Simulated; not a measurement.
System: SiNi₂, space group P6_3/mmc (No. 194).

Starting cell:
```yaml
crystal:
  lattice:
    - [3.86846, 0.00000, 0.00000]
    - [-1.93423, 3.35019, 0.00000]
    - [0.00000, 0.00000, 4.91699]
  atoms:
    - { symbol: Si, position: [0.33333, 0.66667, 0.75000] }
    - { symbol: Si, position: [0.66667, 0.33333, 0.25000] }
    - { symbol: Ni, position: [0.00000, 0.00000, 0.00000] }
    - { symbol: Ni, position: [0.00000, 0.00000, 0.50000] }
    - { symbol: Ni, position: [0.33333, 0.66667, 0.25000] }
    - { symbol: Ni, position: [0.66667, 0.33333, 0.75000] }
```

Calculation: energy, stress and cell of a relaxed crystal along a series of strains, atoms and what the cell freedom names relaxed within the symmetry; plane waves with PAW datasets, Γ-centred k mesh; energies extrapolated to zero smearing. Level: PBEsol, no spin polarisation.

| setting | value |
| --- | --- |
| wave cutoff | 420 eV |
| k mesh | 12×12×8 |
| occupations | Gaussian |
| smearing width | 0.1 eV |
| strain kind | isotropic |
| cell freedom | cell held, all vectors scaled |

Predict the energy change against strain. The strain takes the values −6, −4, −2, 0, 2, 4, 6 %.

The energy rises on both sides of the starting structure, which is therefore the lowest of these points. The energy change is 306 meV/atom at strain −6 % and 199 meV/atom at 6 %; the lowest computed point is at strain 0 % (0 meV/atom), and no other minimum shows. The solid is metallic at every point.

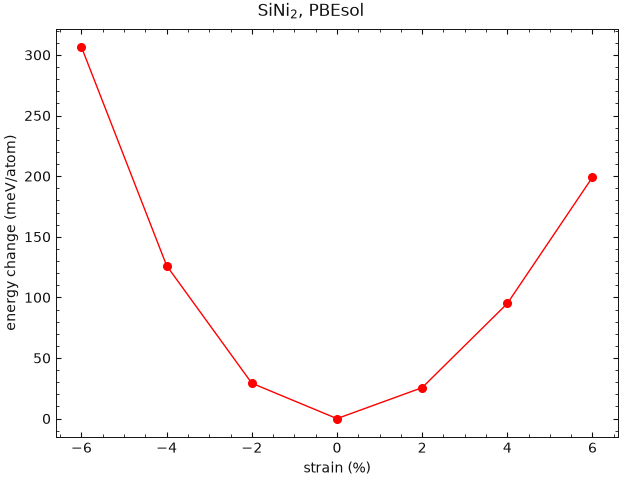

Note: far from the equilibrium volume; no spin polarisation, a magnetic state may lie lower.

Time and hardware: 7 timed runs behind this (PBEsol single point; inputs of 6 atoms) took 11 to 17 s of wall time each (median 14 s), on one thread of AMD EPYC 7R43 (Zen 3). Launch command: `dft run input.yaml --threads 1 --pin off --max-ram 2560MiB --backend cpu --events-out ev --progress --plain --runs-dir out`. The hosts were shared, so the times are rough. The program was a development build.
